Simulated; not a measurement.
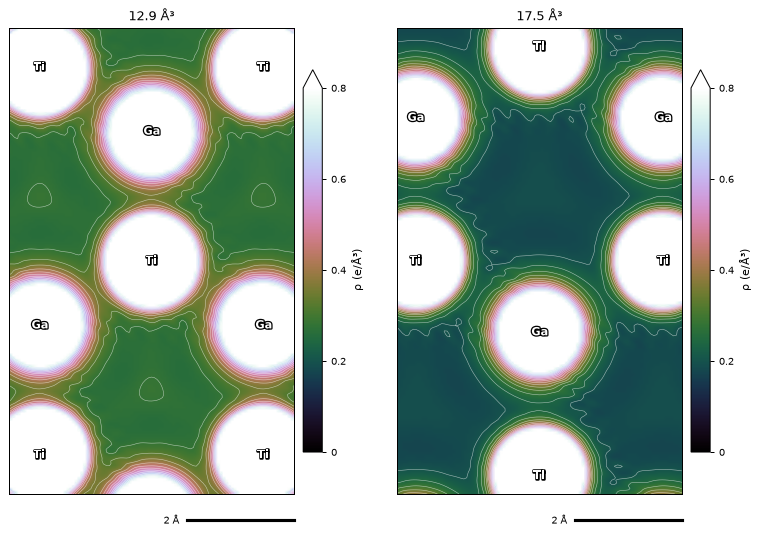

Ti2Ga. The valence pseudo-density of cells scaled evenly to different volumes (given per atom above each panel), on the (001) plane of each (indices in the axes of the cell below), at one length scale and on one colour scale.

Computed without spin polarisation.

All numbers below come from DFT PBEsol, scalar-relativistic, plane waves, PAW.

The density is the valence pseudo-density of a PAW calculation; it isn't the true density close to the nuclei.

The largest cell:

```
Ti Ga
1.0
     4.65381    0.00000    0.00000
    -2.32690    4.03032    0.00000
     0.00000    0.00000    5.60184
Ti Ga
4 2
Direct
  0.33333 0.66667 0.75000
  0.66667 0.33333 0.25000
  0.00000 0.00000 0.00000
  0.00000 0.00000 0.50000
  0.33333 0.66667 0.25000
  0.66667 0.33333 0.75000
```

| volume (Å³/atom) | Ti–Ga contact in the plane (Å) | ρ at its midpoint (e/Å³) | pressure (GPa) | 
| --- | --- | --- | --- |
| 12.93 | 2.429 | 0.357 | 35.2 | 
| 15.57 | 2.584 | ? | ? | 
| 17.51 | 2.687 | 0.237 | −12.1 | 

> What values belong in the row with question marks?

Over the known rows ln ρ falls by 1.59 per Å of Ti–Ga distance (the line through the two), which gives 0.279 e/Å³ at 2.584 Å; the calculation gives 0.278 e/Å³. For the pressure, a straight line in volume between the neighbouring rows gives 7.9 GPa; the calculation gives 0.0, lower because pressure rises ever faster on compression.

Wall time of the runs with 6 atoms in the input: PBEsol single point (2 runs), 27 to 38 s each; PBEsol cell relaxation, 4 min. They ran on one thread of Arm Neoverse V1. Launch command: `dft run input.yaml --threads 1 --pin off --max-ram 2560MiB --backend cpu --events-out ev --progress --plain --runs-dir out`. Each time covers all that its run computed. The hosts were shared, so the times are rough. The program was a development build.
